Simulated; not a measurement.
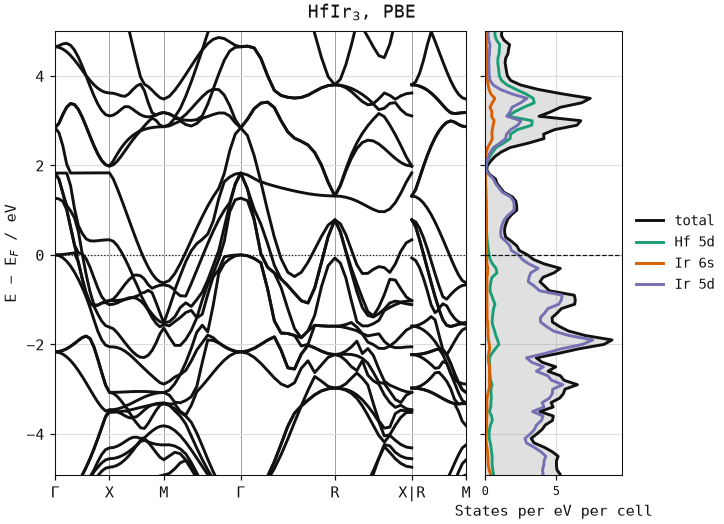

Band structure and density of states. Energies are counted from the Fermi level. The partial curves are projected on Löwdin-orthogonalised atomic shells.

Q: Which Bravais lattice do the labels of the path belong to?

A: A simple cubic lattice: the path Γ–X–M–Γ–R–X|R–M runs through the special points of its Brillouin zone.

The material is HfIr₃, space group Pm-3m (No. 221), 4 atoms in the cell.

Level of theory: DFT PBE, scalar-relativistic, plane waves, PAW, no spin polarisation, 10×10×10 k mesh, 420 eV cutoff.

Q: Metal, semiconductor or insulator?

A: A metal: bands cross the Fermi level along this path.

Q: What is the density of states at the Fermi level?

A: The density of states at the Fermi level isn't well fixed here: it changes fast, and within 0.3 eV it runs from 1.9 to 5.3 per eV and cell.

Q: Which states dominate at the Fermi level?

A: By projected weight, the states within 0.3 eV of the Fermi level are Ir 5d (80 %).

Spin-orbit coupling is left out, which matters for Ir and Hf.

Time and hardware: a run of the PBE single point behind this (4 atoms in its input) took 46 s of wall time on one thread of Intel Xeon Platinum 8488C (Sapphire Rapids). The host was shared with other jobs. The program was a development build.
